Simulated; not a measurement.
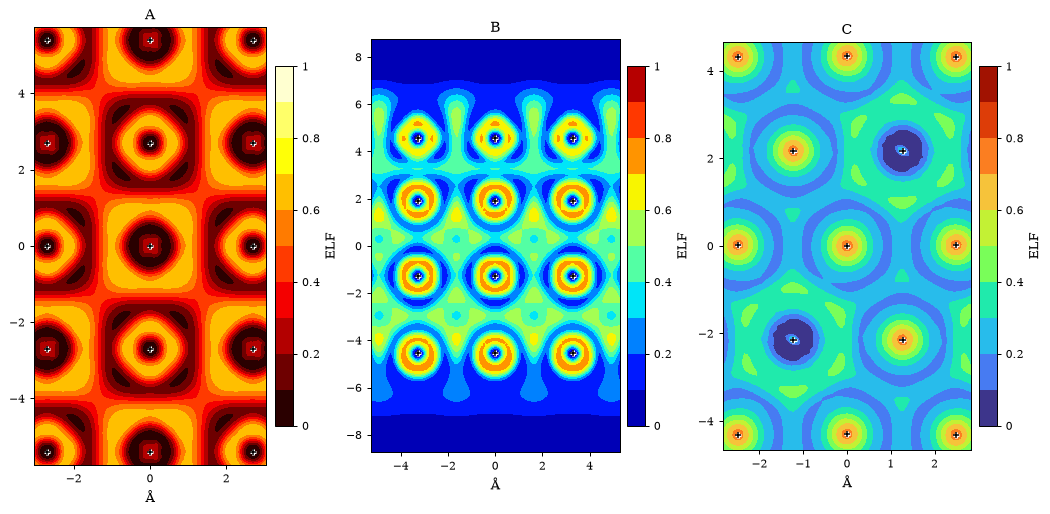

The ELF of 3 systems, each on a plane through atoms (crosses mark nuclei in the plane).

Computed with an electronic-structure code, DFT PBEsol, scalar-relativistic, plane waves, PAW.

System 1: Ta5Ti (slab), the (100) plane of the calculation cell, a cut from vacuum to vacuum. Relaxed with some atoms or directions held in place (force components of up to 1.5 eV/Å remain); spin-polarised.

System 2: TiAl3, the (001) plane of the conventional cell. Space group Cm; a cell that goes back to a database of computed crystals (as listed there, or changed since), not necessarily the ambient phase; not relaxed (largest force 1.6 eV/Å); computed pressure about 2 GPa in this cell; computed without spin polarisation.

```
CELL_PARAMETERS angstrom
-3.81555 3.81555 0.00000
3.81555 3.81555 0.00000
0.95389 -0.95389 -17.10799
ATOMIC_POSITIONS crystal
Ti 0.26563 0.50000 0.06250
Ti 0.76563 0.00000 0.06250
Ti 0.82812 0.50000 0.31250
Ti 0.32812 0.00000 0.31250
Ti 0.39062 0.50000 0.56250
Ti 0.89062 0.00000 0.56250
Ti 0.95312 0.50000 0.81250
Ti 0.45312 0.00000 0.81250
Al 0.45312 0.50000 0.81250
Al 0.95313 0.00000 0.81250
Al 0.76562 0.50000 0.06250
Al 0.26562 0.00000 0.06250
Al 0.32812 0.50000 0.31250
Al 0.82812 0.00000 0.31250
Al 0.89062 0.50000 0.56250
Al 0.39062 0.00000 0.56250
Al 0.17188 0.75000 0.68750
Al 0.67188 0.25000 0.68750
Al 0.73437 0.75000 0.93750
Al 0.23438 0.25000 0.93750
Al 0.04688 0.75000 0.18750
Al 0.54688 0.25000 0.18750
Al 0.60937 0.75000 0.43750
Al 0.10937 0.25000 0.43750
Al 0.67188 0.75000 0.68750
Al 0.17187 0.25000 0.68750
Al 0.23438 0.75000 0.93750
Al 0.73438 0.25000 0.93750
Al 0.54687 0.75000 0.18750
Al 0.04688 0.25000 0.18750
Al 0.10938 0.75000 0.43750
Al 0.60938 0.25000 0.43750
```

System 3: Ni3Ge, the (101̄) plane of the conventional cell. Space group I4/mcm; a cell that goes back to a database of computed crystals (as listed there, or changed since), not necessarily the ambient phase; computed without spin polarisation.

```cif
data_structure
_symmetry_space_group_name_H-M 'P 1'
_symmetry_Int_Tables_number 1
_cell_length_a 4.9850
_cell_length_b 4.9850
_cell_length_c 7.0498
_cell_angle_alpha 90.000
_cell_angle_beta 90.000
_cell_angle_gamma 90.000
_cell_volume 175.19
loop_
_atom_site_label
_atom_site_type_symbol
_atom_site_fract_x
_atom_site_fract_y
_atom_site_fract_z
_atom_site_occupancy
Ni1 Ni 0.25426 0.75426 0.00000 1
Ni2 Ni 0.75426 0.25426 0.50000 1
Ni3 Ni 0.74574 0.24574 0.00000 1
Ni4 Ni 0.24574 0.74574 0.50000 1
Ni5 Ni 0.50000 0.50000 0.25000 1
Ni6 Ni 0.00000 0.00000 0.75000 1
Ni7 Ni 0.50000 0.50000 0.75000 1
Ni8 Ni 0.00000 0.00000 0.25000 1
Ni9 Ni 0.75426 0.74574 0.00000 1
Ni10 Ni 0.25426 0.24574 0.50000 1
Ni11 Ni 0.74574 0.75426 0.50000 1
Ni12 Ni 0.24574 0.25426 0.00000 1
Ge1 Ge 0.00000 0.50000 0.25000 1
Ge2 Ge 0.50000 0.00000 0.75000 1
Ge3 Ge 0.50000 0.00000 0.25000 1
Ge4 Ge 0.00000 0.50000 0.75000 1
```

Question: Which map belongs to which system?

Answer: Panel A is system 2, TiAl3: the plane holds Ti and Al. Ti–Al (2.70 Å): the ELF is about 0.35 at the midpoint. Panel B is system 1, Ta5Ti: the plane holds Ta and Ti. Ta–Ti (2.65 Å): the ELF is about 0.40 at the midpoint. Panel C is system 3, Ni3Ge: the plane holds Ni and Ge. Ni–Ge (2.47 Å): the ELF is about 0.35 at the midpoint.

Wall-clock times: PBEsol single point (2 runs, 8 to 16 atoms), 20 to 43 s each on 2 threads of AMD EPYC 9R45 (Zen 5); PBEsol relaxation (6 atoms), 74 s on 2 threads of Intel Xeon 6975P-C (Granite Rapids). Launch command: `dft run input.yaml --threads 2 --pin off --max-ram 5120MiB --backend cpu --events-out ev --progress --plain --runs-dir out`. This isn't a like-for-like benchmark. The hosts were shared with other jobs. The program was a development build.
